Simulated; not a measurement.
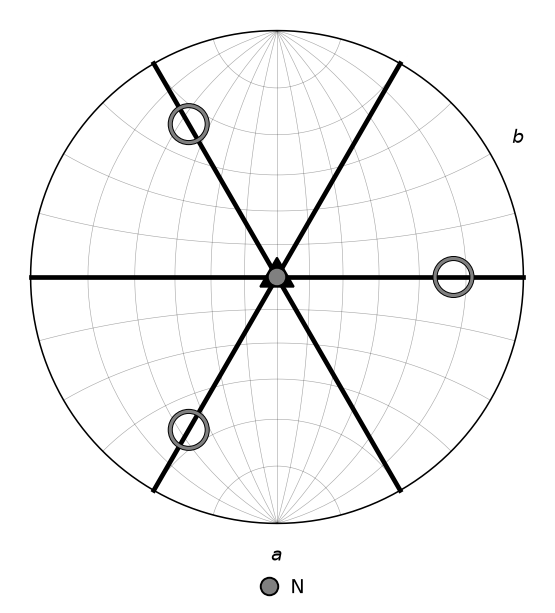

Crystal: InN, coordinates from a relaxation with DFT PBE+D3(BJ), scalar-relativistic, plane waves, PAW. Directions from one indium atom at (1/3, 2/3, 0.998) to its bonded neighbours, in stereographic projection down c (filled: above the plane of the page or in it, open: below). Symmetry computed with spglib at a tolerance of 0.002 Å; standard conventional cell.

Neighbours are counted up to 2.60 Å for N. The symmetry elements of the site are drawn in: heavy lines are mirror planes (a heavy rim: a mirror in the plane of the page); lens, triangle, square and hexagon are 2-, 3-, 4- and 6-fold axes, a lens in an open square is −4, a triangle in an open hexagon −6; thin dashed diameters join the ends of axes that lie in the page; a small open circle marks inversion.

```yaml
crystal:
  lattice:
    - [3.55541, 0.00000, 0.00000]
    - [-1.77770, 3.07907, 0.00000]
    - [0.00000, 0.00000, 5.74697]
  atoms:
    - { symbol: In, position: [0.33333, 0.66667, 0.99817] }
    - { symbol: In, position: [0.66667, 0.33333, 0.49817] }
    - { symbol: N, position: [0.33333, 0.66667, 0.37683] }
    - { symbol: N, position: [0.66667, 0.33333, 0.87683] }
```

How many neighbours are there, and at what angles?

4: 3 N at 2.17 Å, 1 N at 2.18 Å. Angles between bonds: 109° (3×), 110° (3×).

What is the site's symmetry in the crystal?

Point group 3m (C3v), order 6: one threefold axis, three mirror planes. In P6_3mc (No. 186) this is Wyckoff position 2b.

The PBE+D3(BJ) cell relaxation behind this (4 atoms in its input) took 83 s of wall time on one thread of Arm Neoverse V1, with a peak memory of 0.43 GiB. Command: `dft run input.yaml --threads 1 --pin off --max-ram 3584MiB --backend cpu --events-out ev --progress --plain --runs-dir out`. The host was shared, so the time is rough. The program was a development build.
